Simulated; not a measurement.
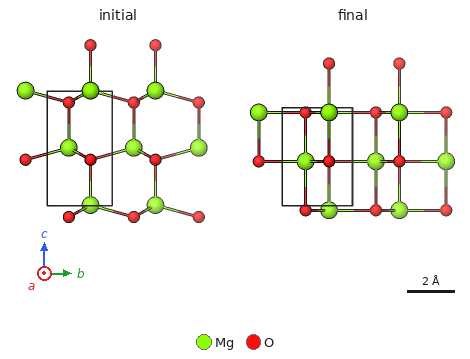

The structure of solid MgO (set up in P6_3mc) before (left) and after (right) a relaxation, at one scale.

The picture is a ball-and-stick view of the cell of the calculation, repeated 1 × 2 × 1 with one cell outlined, seen along the a axis.

The calculation used an electronic-structure code, DFT PBE, scalar-relativistic, plane waves, PAW.

The input:
```yaml
crystal:
  lattice:
    - [3.2597628257, 0.0, 0.0]
    - [-1.6298814128, 2.8230374173, 0.0]
    - [0.0, 0.0, 4.9758117311]
  atoms:
    - { symbol: Mg, position: [0.3333333333, 0.6666666667, 0.0044014356] }
    - { symbol: Mg, position: [0.6666666667, 0.3333333333, 0.5044014356] }
    - { symbol: O, position: [0.3333333333, 0.6666666667, 0.4001985544] }
    - { symbol: O, position: [0.6666666667, 0.3333333333, 0.9001985544] }
basis:
  ecutwfc: 420
kpoints:
  mp_grid: { grid: [12, 12, 6] }
hamiltonian:
  xc: pbe
scf:
  occupations: { method: gaussian, width: 0.02 }
output:
  forces: true
  stress: true
  eigenvalues: true
relax:
  adjacent_minimum: "off"
  f_tol: 0.01
  max_steps: 30
  cell: { stress_tol: 0.1, fix: [volume] }
```

Run as
```bash
dft run input.yaml --threads 1 --pin off --max-ram 2560MiB --backend cpu --events-out ev --progress --plain --runs-dir out
```

Describe what moved and what it gained.

The largest moves relative to the cell, 0.22 Å, are those of Mg1, Mg2, O3 and O4. O4 goes along +c. Largest moves by element: O 0.22 Å, Mg 0.22 Å. The drawn cell changes at constant volume: a = b 3.260 → 3.527 Å (+8.2 %), c 4.976 → 4.249 Å (−14.6 %). Near-neighbour distances that change, for instance: Mg1–O3 3.006 → 2.125 Å, Mg1–O3 (another image) 1.969 → 2.125 Å, Mg1–O4 1.952 → 2.037 Å. New near contacts form, among them: Mg1–O3 (3.01 → 2.12 Å), Mg2–O4 (3.01 → 2.12 Å). Among the angles between lasting bonds that change: O3–Mg1–O4 105.4° → 90.0°, Mg1–O3–Mg2 105.4° → 90.0°, O4–Mg1–O4 113.2° → 120.0°. The space group (tolerance 0.01 Å) goes from P6_3mc (No. 186) to P6_3/mmc (No. 194). Over 7 accepted moves (10 points after the start) the energy falls by 49.5 meV per atom. Largest force component: 0.033 eV/Å at the start, 0.00018 eV/Å at the end. Pressure: 7.87 GPa at the start and −0.79 GPa at the end. The line search rejected the trial step at point 6 of the run, counted from 0. At 2 points the geometry stayed and the basis and grid were re-selected for the new cell (energy shift of 7.9 meV per atom at most each time).

Time and hardware: the PBE fixed-volume relaxation behind this (4 atoms in its input) took 59 s of wall time on one thread of Arm Neoverse V2, with a peak memory of 0.36 GiB. The host was shared, and the program was a development build.
